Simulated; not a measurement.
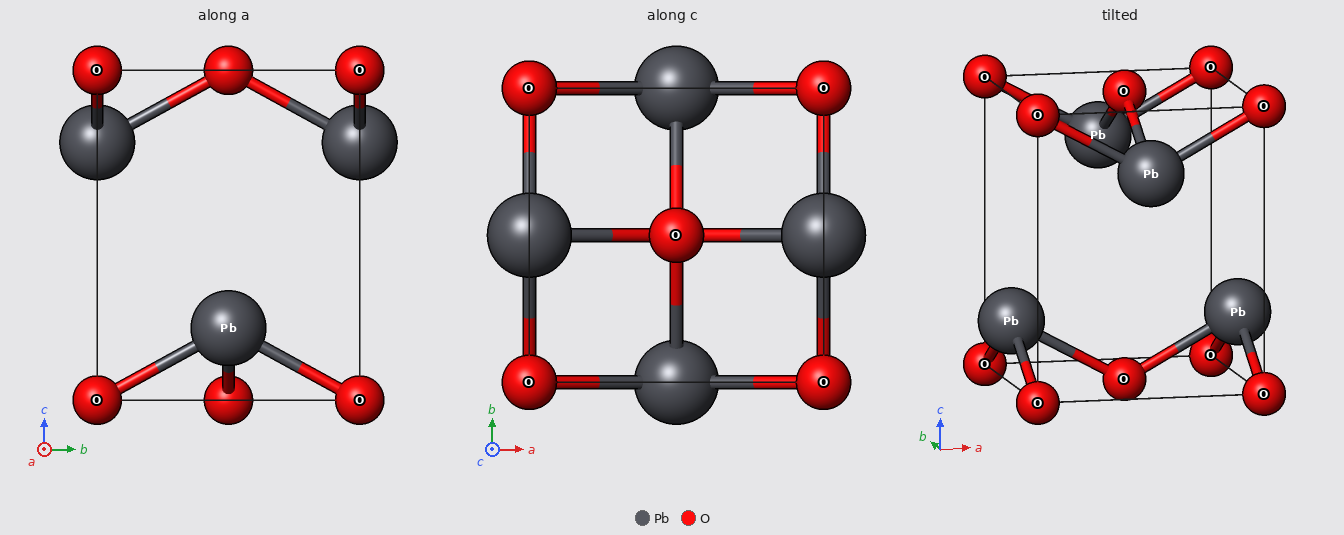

Shown here is a ball-and-stick view of the crystal, taken along the a axis, along the c axis and slightly off an axis. The conventional unit cell is drawn as a box.

Cell constants: a = 4.13 Å, b = 4.13 Å, c = 5.19 Å, α = 90.00°, β = 90.00°, γ = 90.00°.

Q: Read off the composition.

A: PbO. The cell holds 2 Pb, 2 O, counting shared atoms by their share.

Q: Identify the space group.

A: P4/nmm (No. 129), with Pb on 2c and O on 2a.

Q: What is the dimensionality of the bonded network?

A: The bonds build PbO layers parallel to (001).

Starting structure: a structure as deposited in the Crystallography Open Database. The cell was then strained or its atoms displaced on purpose. The program was used for an electronic-structure calculation on it.

Timing: the r2SCAN single point behind this (4 atoms in its input) took 1.9 s of wall time on 4 threads of Intel Xeon 6975P-C (Granite Rapids), with a peak memory of 0.67 GiB. The host was shared with other jobs. The program was a development build.
